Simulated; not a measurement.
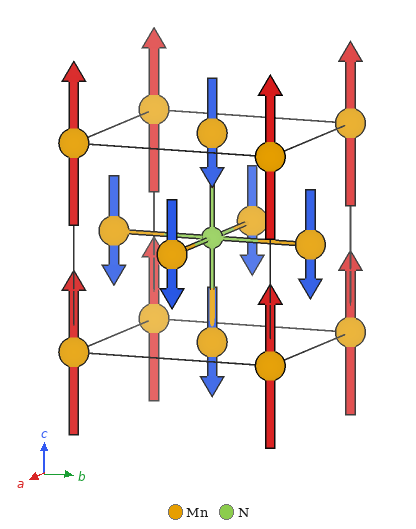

An orthographic ball-and-stick view of the structure, slightly off an axis. The simulation cell is drawn as a box. Arrows are the site magnetic moments above 0.25 μB (those induced on non-metal atoms are left out); longer means larger, and red and blue are up and down (without spin-orbit coupling the axis itself is arbitrary).

This is the state reached for Mn$_{4}$N. Run with an electronic-structure code, DFT PBE, scalar-relativistic, plane waves, PAW and these settings: cutoff 420 eV, the zone sampled with 10×10×10 points, Gaussian smearing of 0.1 eV, collinear spins.

### Read the magnetic state from the picture.

Ferrimagnetic (within this cell). Site moments: 1 Mn +3.3 μB and 3 Mn −0.6 μB. The net spin moment of the whole cell is 1.4 μB.

The model was built from a structure listed in the Materials Project. This is the structure after a relaxation with DFT PBE, scalar-relativistic, plane waves, PAW.

The PBE cell relaxation behind this (5 atoms in its input) took 68 s on one thread of Intel Xeon Platinum 8488C (Sapphire Rapids). The host was shared with other jobs. The program was a development build.
